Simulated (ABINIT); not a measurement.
# Geometry relaxation of Si (part 1 of 2)

- system: Si (Fd-3m, 2 atoms in the cell)
- method: Kohn-Sham DFT of a periodic cell, LDA, PseudoDojo NC SR LDA v0.4.1 standard, no spin polarisation (ABINIT 10.8.3)

The structure derives from a Materials Project entry.

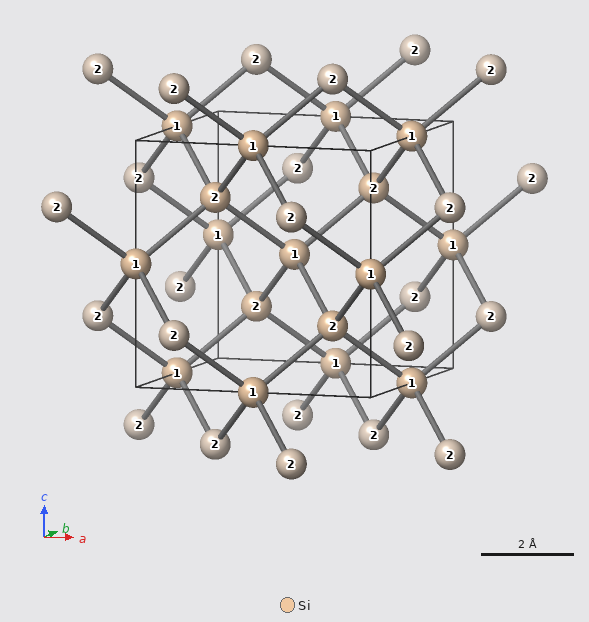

The starting structure (ball-and-stick view of the cell 4 times as large as that of the calculation, set on its symmetry axes, seen slightly off an axis; neighbours outside the cell are drawn fainter; atoms are numbered from 1 in the order of the input).

### Input file
```
# Pseudopotentials
pp_dirpath "./"
pseudos "Si.upf"

# Structure
acell 3*1.0
rprim
     0.0000000000     5.1435532945     5.1435532945
     5.1435532945     0.0000000000     5.1435532945
     5.1435532945     5.1435532945     0.0000000000
ntypat 1
znucl 14
natom 2
typat 1 1
chkprim 0
chksymtnons 0
tolsym 1.0e-6
xred
            1/2            1/2            1/2
            3/4            3/4            3/4

# Plane-wave basis
ecut 16.0
ecutsm 0.5

# k points
kptopt 1
ngkpt 6 6 6
nshiftk 1
shiftk 0.0 0.0 0.0

# Exchange and correlation
ixc 7

# Bands and occupations
nband 8
occopt 3
tsmear 0.05 eV

# SCF cycle
nstep 80
tolvrs 1.0e-12

# Output
iomode 3
prteig 0
prtebands 0
prtwf 0
prtden 0

# Relaxation
ionmov 2
optcell 2
ntime 50
tolmxf 2.0e-5
dilatmx 1.08
```

Run as:
```bash
abinit run.abi > log 2>&1
```

### Output
```
.Version 10.8.3 of ABINIT
 Symmetries : space group Fd -3 m (#227); Bravais cF (face-center cubic)
================================================================================
 Values of the parameters that define the memory need of the present run
     intxc =       0    ionmov =       2      iscf =       7    lmnmax =       6
     lnmax =       6     mgfft =      30  mpssoang =       3    mqgrid =    3001
     natom =       2  nloc_mem =       1    nspden =       1   nspinor =       1
    nsppol =       1      nsym =      48    n1xccc =    2501    ntypat =       1
    occopt =       3   xclevel =       1
       mpw =        1063          nfft =       27000          nkpt =          16
================================================================================
================================================================================

--------------------------------------------------------------------------------
------------- Echo of variables that govern the present computation ------------
--------------------------------------------------------------------------------
 -outvars: echo values of preprocessed input variables --------
            acell      1.0000000000E+00  1.0000000000E+00  1.0000000000E+00 Bohr
              amu      2.80855000E+01
          chkprim           0
      chksymtnons           0
          dilatmx      1.08000000E+00
             ecut      1.60000000E+01 Hartree
           ecutsm      5.00000000E-01 Hartree
           ionmov           2
              ixc           7
         kptrlatt        6    0    0      0    6    0      0    0    6
          kptrlen      4.36444970E+01
            natom           2
            nband           8
            ngfft          30      30      30
             nkpt          16
            nstep          80
             nsym          48
            ntime          50
           ntypat           1
           occopt           3
          optcell           2
           prtden           0
        prtebands           0
           prteig           0
            prtwf           0
            rprim      0.0000000000E+00  5.1435532945E+00  5.1435532945E+00
                       5.1435532945E+00  0.0000000000E+00  5.1435532945E+00
                       5.1435532945E+00  5.1435532945E+00  0.0000000000E+00
          spgroup         227
           tolmxf      2.00000000E-05
           tolsym      1.00000000E-06
           tolvrs      1.00000000E-12
           tsmear      1.83746611E-03 Hartree
            typat      1  1
           xangst      2.7218511847E+00  2.7218511847E+00  2.7218511847E+00
                       4.0827767770E+00  4.0827767770E+00  4.0827767770E+00
            xcart      5.1435532945E+00  5.1435532945E+00  5.1435532945E+00
                       7.7153299418E+00  7.7153299418E+00  7.7153299418E+00
             xred      5.0000000000E-01  5.0000000000E-01  5.0000000000E-01
                       7.5000000000E-01  7.5000000000E-01  7.5000000000E-01
            znucl       14.00000

================================================================================

 chkinp: Checking input parameters for consistency.

================================================================================
== DATASET  1 ==================================================================

--- !DatasetInfo
iteration_state: {dtset: 1, }
dimensions: {natom: 2, nkpt: 16, mband: 8, nsppol: 1, nspinor: 1, nspden: 1, mpw: 1063, }
cutoff_energies: {ecut:  16.0, pawecutdg:  -1.0, }
electrons: {nelect:   8.00000000E+00, charge:   0.00000000E+00, occopt:   3.00000000E+00, tsmear:   1.83746611E-03, }
meta: {optdriver: 0, ionmov: 2, optcell: 2, iscf: 7, paral_kgb: 0, }
...

 Exchange-correlation functional for the present dataset will be:
  LDA: Perdew-Wang 92 LSD fit to Ceperley-Alder data - ixc=7
  J.P.Perdew and Y.Wang, PRB 45, 13244 (1992)

 Real(R)+Recip(G) space primitive vectors, cartesian coordinates (Bohr,Bohr^-1):
 R(1)=  0.0000000  5.1435533  5.1435533  G(1)= -0.0972091  0.0972091  0.0972091
 R(2)=  5.1435533  0.0000000  5.1435533  G(2)=  0.0972091 -0.0972091  0.0972091
 R(3)=  5.1435533  5.1435533  0.0000000  G(3)=  0.0972091  0.0972091 -0.0972091
 Unit cell volume ucvol=  2.7215714E+02 bohr^3
 Angles (23,13,12)=  6.00000000E+01  6.00000000E+01  6.00000000E+01 degrees

 getcut: wavevector=  0.0000  0.0000  0.0000  ngfft=  30  30  30
         ecut(hartree)=     18.662   => boxcut(ratio)=   2.12313

--- Pseudopotential description ------------------------------------------------
- pspini: atom type   1  psp file is ./Si.upf
  14.00000   4.00000  180309                  znucl, zion, pspdat
12 -1012 2 -1 1510                            pspcod,pspxc,lmax,lloc,mmax
     nproj     2     2     2

   1.06720633E+02                                ecore*ucvol(ha*bohr**3)
--------------------------------------------------------------------------------

================================================================================

=== [ionmov= 2] Broyden-Fletcher-Goldfarb-Shanno method (forces)
================================================================================

--- Iteration: ( 1/50) Internal Cycle: (1/1)
--------------------------------------------------------------------------------

---SELF-CONSISTENT-FIELD CONVERGENCE--------------------------------------------

--- !BeginCycle
iteration_state: {dtset: 1, itime: 1, icycle: 1, }
solver: {iscf: 7, nstep: 80, nline: 4, wfoptalg: 0, }
tolerances: {tolvrs: 1.00E-12, }
...

     iter   Etot(hartree)      deltaE(h)  residm     vres2
 ETOT  1  -8.5168357289307    -8.517E+00 2.472E-02 1.126E+01
 ETOT  2  -8.5240476846572    -7.212E-03 4.154E-03 3.386E-01
 ETOT  3  -8.5241073070472    -5.962E-05 3.703E-04 7.098E-03
 ETOT  4  -8.5241080568255    -7.498E-07 3.842E-04 1.747E-05
 ETOT  5  -8.5241080581032    -1.278E-09 4.055E-05 2.784E-08
 ETOT  6  -8.5241080581055    -2.343E-12 9.926E-05 2.227E-10
 ETOT  7  -8.5241080581055    -3.553E-14 1.941E-05 6.609E-13

 At SCF step    7       vres2   =  6.61E-13 < tolvrs=  1.00E-12 =>converged.

 Cartesian components of stress tensor (hartree/bohr^3)
  sigma(1 1)=  8.24568035E-05  sigma(3 2)=  0.00000000E+00
  sigma(2 2)=  8.24568035E-05  sigma(3 1)=  0.00000000E+00
  sigma(3 3)=  8.24568035E-05  sigma(2 1)=  0.00000000E+00

--- !ResultsGS
iteration_state: {dtset: 1, itime: 1, icycle: 1, }
comment   : Summary of ground state results
lattice_vectors:
- [  0.0000000,   5.1435533,   5.1435533, ]
- [  5.1435533,   0.0000000,   5.1435533, ]
- [  5.1435533,   5.1435533,   0.0000000, ]
lattice_lengths: [   7.27408,    7.27408,    7.27408, ]
lattice_angles: [ 60.000,  60.000,  60.000, ] # degrees, (23, 13, 12)
lattice_volume:   2.7215714E+02
convergence: {deltae: -3.553E-14, res2:  6.609E-13, residm:  1.941E-05, diffor: null, }
etotal    :  -8.52410806E+00
entropy   :   0.00000000E+00
fermie    :   1.80748867E-01
cartesian_stress_tensor: # hartree/bohr^3
- [  8.24568035E-05,   0.00000000E+00,   0.00000000E+00, ]
- [  0.00000000E+00,   8.24568035E-05,   0.00000000E+00, ]
- [  0.00000000E+00,   0.00000000E+00,   8.24568035E-05, ]
pressure_GPa:  -2.4260E+00
xred      :
- [  5.0000E-01,   5.0000E-01,   5.0000E-01, Si]
- [  7.5000E-01,   7.5000E-01,   7.5000E-01, Si]
cartesian_forces: # hartree/bohr
- [ -0.00000000E+00,  -0.00000000E+00,  -0.00000000E+00, ]
- [ -0.00000000E+00,  -0.00000000E+00,  -0.00000000E+00, ]
force_length_stats: {min:   0.00000000E+00, max:   0.00000000E+00, mean:   0.00000000E+00, }
...

 Integrated electronic density in atomic spheres:
 ------------------------------------------------
 Atom  Sphere_radius  Integrated_density
    1        2.00000          1.80692005
    2        2.00000          1.77498515

---OUTPUT-----------------------------------------------------------------------

 Cartesian coordinates (xcart) [bohr]
  5.14355329450000E+00  5.14355329450000E+00  5.14355329450000E+00
  7.71532994175000E+00  7.71532994175000E+00  7.71532994175000E+00
 Reduced coordinates (xred)
  5.00000000000000E-01  5.00000000000000E-01  5.00000000000000E-01
  7.50000000000000E-01  7.50000000000000E-01  7.50000000000000E-01
 Cartesian forces (fcart) [Ha/bohr]; max,rms= 0.00000E+00 0.00000E+00 (free atoms)
 -0.00000000000000E+00 -0.00000000000000E+00 -0.00000000000000E+00
 -0.00000000000000E+00 -0.00000000000000E+00 -0.00000000000000E+00
 Gradient of E wrt nuclear positions in reduced coordinates (gred)
  0.00000000000000E+00  0.00000000000000E+00  0.00000000000000E+00
  0.00000000000000E+00  0.00000000000000E+00  0.00000000000000E+00
 Scale of Primitive Cell (acell) [bohr]
  1.00000000000000E+00  1.00000000000000E+00  1.00000000000000E+00
 Real space primitive translations (rprimd) [bohr]
  0.00000000000000E+00  5.14355329450000E+00  5.14355329450000E+00
  5.14355329450000E+00  0.00000000000000E+00  5.14355329450000E+00
  5.14355329450000E+00  5.14355329450000E+00  0.00000000000000E+00
 Unitary Cell Volume (ucvol) [Bohr^3]=  2.72157137188772E+02
 Angles (23,13,12)= [degrees]
  6.00000000000000E+01  6.00000000000000E+01  6.00000000000000E+01
 Lengths [Bohr]
  7.27408282787071E+00  7.27408282787071E+00  7.27408282787071E+00
 Stress tensor in cartesian coordinates (strten) [Ha/bohr^3]
  8.24568035267634E-05  0.00000000000000E+00  0.00000000000000E+00
  0.00000000000000E+00  8.24568035267628E-05  0.00000000000000E+00
  0.00000000000000E+00  0.00000000000000E+00  8.24568035267634E-05
 Total energy (etotal) [Ha]= -8.52410805810554E+00

--- Iteration: ( 2/50) Internal Cycle: (1/1)
--------------------------------------------------------------------------------

---SELF-CONSISTENT-FIELD CONVERGENCE--------------------------------------------

--- !BeginCycle
iteration_state: {dtset: 1, itime: 2, icycle: 1, }
solver: {iscf: 7, nstep: 80, nline: 4, wfoptalg: 0, }
tolerances: {tolvrs: 1.00E-12, }
...

     iter   Etot(hartree)      deltaE(h)  residm     vres2
 ETOT  1  -8.5242454279441    -8.524E+00 7.470E-05 3.182E-02
 ETOT  2  -8.5242518507564    -6.423E-06 5.020E-05 1.654E-03
 ETOT  3  -8.5242521024808    -2.517E-07 4.658E-05 1.799E-05
 ETOT  4  -8.5242521041130    -1.632E-09 6.768E-06 1.778E-08
 ETOT  5  -8.5242521041146    -1.574E-12 2.180E-05 4.120E-11
 ETOT  6  -8.5242521041145     6.573E-14 9.487E-07 4.374E-13

 At SCF step    6       vres2   =  4.37E-13 < tolvrs=  1.00E-12 =>converged.

 Cartesian components of stress tensor (hartree/bohr^3)
  sigma(1 1)=  6.03768965E-05  sigma(3 2)=  0.00000000E+00
  sigma(2 2)=  6.03768965E-05  sigma(3 1)=  0.00000000E+00
  sigma(3 3)=  6.03768965E-05  sigma(2 1)=  0.00000000E+00

--- !ResultsGS
iteration_state: {dtset: 1, itime: 2, icycle: 1, }
comment   : Summary of ground state results
lattice_vectors:
- [  0.0000000,   5.1308297,   5.1308297, ]
- [  5.1308297,   0.0000000,   5.1308297, ]
- [  5.1308297,   5.1308297,   0.0000000, ]
lattice_lengths: [   7.25609,    7.25609,    7.25609, ]
lattice_angles: [ 60.000,  60.000,  60.000, ] # degrees, (23, 13, 12)
lattice_volume:   2.7014242E+02
convergence: {deltae:  6.573E-14, res2:  4.374E-13, residm:  9.487E-07, diffor: null, }
etotal    :  -8.52425210E+00
entropy   :   0.00000000E+00
fermie    :   1.82989640E-01
cartesian_stress_tensor: # hartree/bohr^3
- [  6.03768965E-05,   0.00000000E+00,   0.00000000E+00, ]
- [  0.00000000E+00,   6.03768965E-05,   0.00000000E+00, ]
- [  0.00000000E+00,   0.00000000E+00,   6.03768965E-05, ]
pressure_GPa:  -1.7763E+00
xred      :
- [  5.0000E-01,   5.0000E-01,   5.0000E-01, Si]
- [  7.5000E-01,   7.5000E-01,   7.5000E-01, Si]
cartesian_forces: # hartree/bohr
- [ -0.00000000E+00,  -0.00000000E+00,  -0.00000000E+00, ]
- [ -0.00000000E+00,  -0.00000000E+00,  -0.00000000E+00, ]
force_length_stats: {min:   0.00000000E+00, max:   0.00000000E+00, mean:   0.00000000E+00, }
...

 Integrated electronic density in atomic spheres:
 ------------------------------------------------
 Atom  Sphere_radius  Integrated_density
    1        2.00000          1.80052218
    2        2.00000          1.76857729

---OUTPUT-----------------------------------------------------------------------
```
